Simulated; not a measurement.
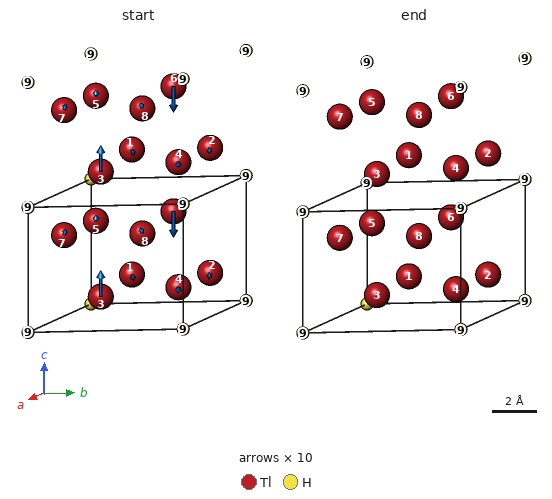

The structure of solid Tl₈H (set up in P-3m1) before (left) and after (right) a relaxation, at one scale. The blue arrows give the displacements (the part carried along by the change of the cell is left out), 10 times their true length.

The picture is a ball-and-stick view of the cell of the calculation, repeated 1 × 1 × 2 with one cell outlined, seen slightly off an axis.

Case: 1 H put on empty site 1 of 4 host cells, relaxed.

These are results of an electronic-structure code, DFT PBE, scalar-relativistic, plane waves, PAW, not measurements.

The input:
```yaml
crystal:
  lattice:
    - [7.1394812624, 0.0, 0.0]
    - [-3.5697406312, 6.1829721431, 0.0]
    - [0.0, 0.0, 5.8384300532]
  atoms:
    - { symbol: Tl, position: [0.1652466522, 0.3304933044, 0.2639267315] }
    - { symbol: Tl, position: [0.1652466522, 0.8347533478, 0.2639267315] }
    - { symbol: Tl, position: [0.6666666667, 0.3333333333, 0.2014460631] }
    - { symbol: Tl, position: [0.6695066956, 0.8347533478, 0.2639267315] }
    - { symbol: Tl, position: [0.3304933044, 0.1652466522, 0.7360732685] }
    - { symbol: Tl, position: [0.3333333333, 0.6666666667, 0.7985539369] }
    - { symbol: Tl, position: [0.8347533478, 0.1652466522, 0.7360732685] }
    - { symbol: Tl, position: [0.8347533478, 0.6695066956, 0.7360732685] }
    - { symbol: H, position: [0.0, 0.0, 0.0] }
basis:
  ecutwfc: 420
kpoints:
  mp_grid: { grid: [6, 6, 6] }
hamiltonian:
  xc: pbe
scf:
  occupations: { method: gaussian, width: 0.1 }
output:
  forces: true
  stress: true
  eigenvalues: true
relax:
  adjacent_minimum: "off"
  f_tol: 0.025
  max_steps: 70
  cell: { stress_tol: 0.12 }
```

Command:
```bash
dft run input.yaml --threads 2 --pin off --max-ram 5120MiB --backend cpu --events-out ev --progress --plain --runs-dir out
```

Question: Describe what moved and what it gained.

Answer: The largest moves relative to the cell, 0.12 Å, are those of Tl3 and Tl6. Tl6 goes along −c. H stays in place. The volume changes by +0.5 %, with a = b 7.139 → 7.273 Å (+1.9 %), c 5.838 → 5.655 Å (−3.1 %). The space group stays P-3m1 (No. 164). After 4 accepted moves (6 points after the start) the energy has fallen by 3.6 meV per atom. The largest force component goes from 0.083 to 0.00074 eV/Å. Pressure: 0.20 GPa at the start and 0.02 GPa at the end. The line search rejected the trial step at point 3 of the run, counted from 0. The SCF was repeated once at an unchanged geometry on a basis and grid sized afresh for the cell, which shifted the energy by 0.1 meV per atom at most. Cost: 2.1 min on 2 threads of Arm Neoverse V1 (shared host), peak memory 0.76 GiB.
